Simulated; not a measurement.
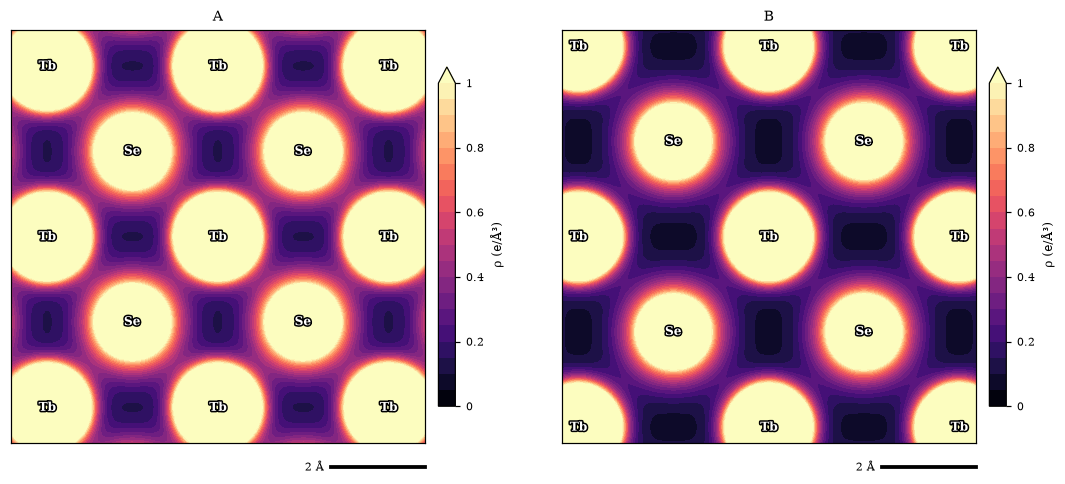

TbSe. The valence electron density of two cells that differ in size, on the (110) plane of each (indices in the axes of the calculation cell), at one length scale and on one colour scale; one has 17.0 and the other 23.7 Å³ an atom.

Space group Fm-3m; computed without spin polarisation; no Hubbard U on the f states and no spin–orbit coupling.

All numbers below come from an electronic-structure code, DFT, PBE, PAW with the program's default frozen-core files, scalar-relativistic.

Core electrons are frozen (PAW), and the valence fields are smoothed inside the atomic spheres.

### Which panel shows the smaller cell, and what does the compression change?

Panel A is the smaller cell, by 28 % in volume. From the larger cell to the smaller, Tb–Se goes from 2.87 to 2.57 Å, and the density at its midpoint from 0.26 to 0.44 e/Å³; the pressure goes from 3.8 to 49 GPa.

Of two timed runs behind this (inputs of 2 atoms), the shorter needed 3.2 s of wall time and the longer 4.2 s, on one thread of Intel Xeon Platinum 8488C (Sapphire Rapids). The hosts were shared with other jobs. The program was a development build.
